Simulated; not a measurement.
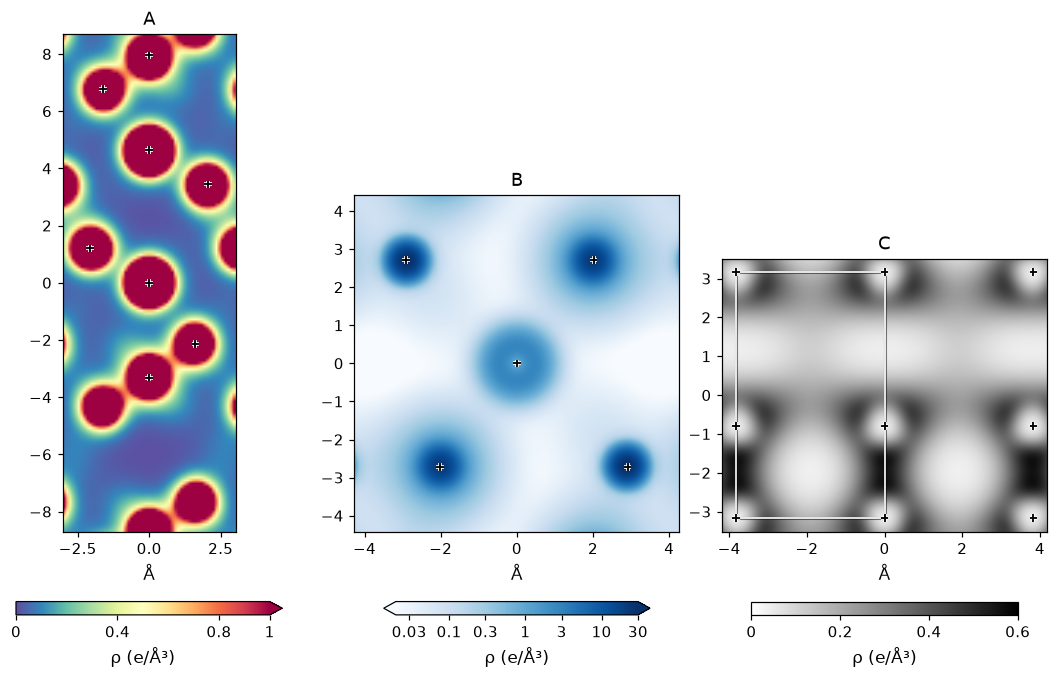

The valence electron density of 3 systems, each on a plane through atoms (crosses mark nuclei in the plane).

Level of theory: DFT PBE, plane waves, PAW.

System 1: SrMg₂Sb₂, the (110) plane of the conventional cell. Space group P-3m1.

```yaml
crystal:
  lattice:
    - [4.70000, 0.00000, 0.00000]
    - [-2.35000, 4.07032, 0.00000]
    - [0.00000, 0.00000, 7.83000]
  atoms:
    - { symbol: Sr, position: [0.00000, 0.00000, 0.00000] }
    - { symbol: Mg, position: [0.33333, 0.66667, 0.62860] }
    - { symbol: Mg, position: [0.66667, 0.33333, 0.37140] }
    - { symbol: Sb, position: [0.33333, 0.66667, 0.25710] }
    - { symbol: Sb, position: [0.66667, 0.33333, 0.74290] }
```

System 2: AgSbO₃, the (010) plane of the conventional cell. Space group R-3; a cell that goes back to a database of computed crystals (as listed there, or changed since), not necessarily the ambient phase; not relaxed (largest force 0.5 eV/Å).

System 3: Si, the (010) plane of the conventional cell. Space group P6₃/mmc; a cell that goes back to a database of computed crystals (as listed there, or changed since), not necessarily the ambient phase.

```xyz
4
Lattice="3.8313 0.0000 0.0000 -1.9157 3.3180 0.0000 0.0000 0.0000 6.3326" Properties=species:S:1:pos:R:3 pbc="T T T"
Si    0.0000    2.2120    0.3990
Si    1.9157    1.1060    3.5653
Si    0.0000    2.2120    2.7673
Si    1.9157    1.1060    5.9336
```

Match each panel to its system.

Panel A is system 2, AgSbO₃: the plane holds Ag, Sb and O. Sb–O (2.01 Å): ρ at the midpoint is about 0.78 e/Å³. Panel B is system 1, SrMg₂Sb₂: the plane holds Sr, Mg and Sb. Sr–Sb (3.38 Å): ρ at the midpoint is about 0.13 e/Å³, with its minimum of 0.12 e/Å³ about 1.5 Å from Sr. Panel C is system 3, Si: the plane holds Si. Si–Si (2.37 Å): ρ at the midpoint is about 0.56 e/Å³.

Time and hardware: 3 timed runs behind this (inputs of 4 to 10 atoms) took 2.5 to 8.5 s of wall time each, on one thread (processor not recorded). The program was a development build.
